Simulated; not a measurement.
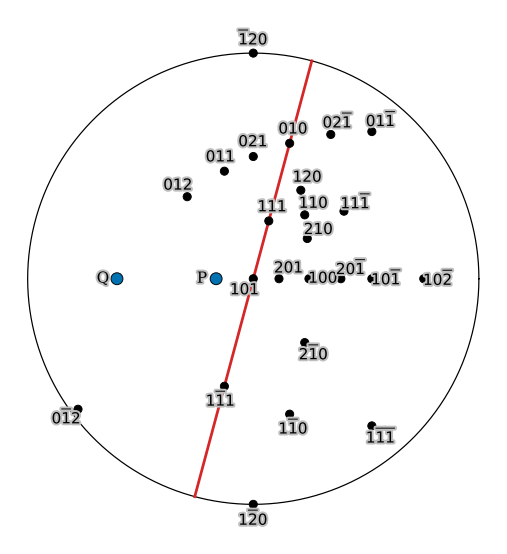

Stereographic projection of plane normals (upper hemisphere) centred on (1 0 1). Crystal: GaAs, coordinates from a relaxation with DFT PBE, scalar-relativistic, plane waves, PAW. Geometry calculated from the standardised cell; symmetry tolerance 0.002 Å.

a = 4.049 Å, b = 4.049 Å, c = 6.673 Å, α = 90.00°, β = 90.00°, γ = 120.00°.

> Index the poles marked P, Q.

P is (1 0 2), in four indices (1 0 −1 2), 18.7° from the centre; Q is (0 0 1), in four indices (0 0 0 1), 62.3° from the centre.

> Which zone does the coloured great circle trace?

The zone [1 0 −1]: its poles satisfy h − l = 0.

> What is the angle between the normals of (−1 2 0) and (0 1 0), and what are their d_hkl = 1/|g|?

30.0°; d = 2.025 Å and 3.507 Å.

Run time: a run of the PBE cell relaxation behind this (4 atoms in its input) took 1.7 min on one thread of Arm Neoverse V1. The host was shared, and the program was a development build.
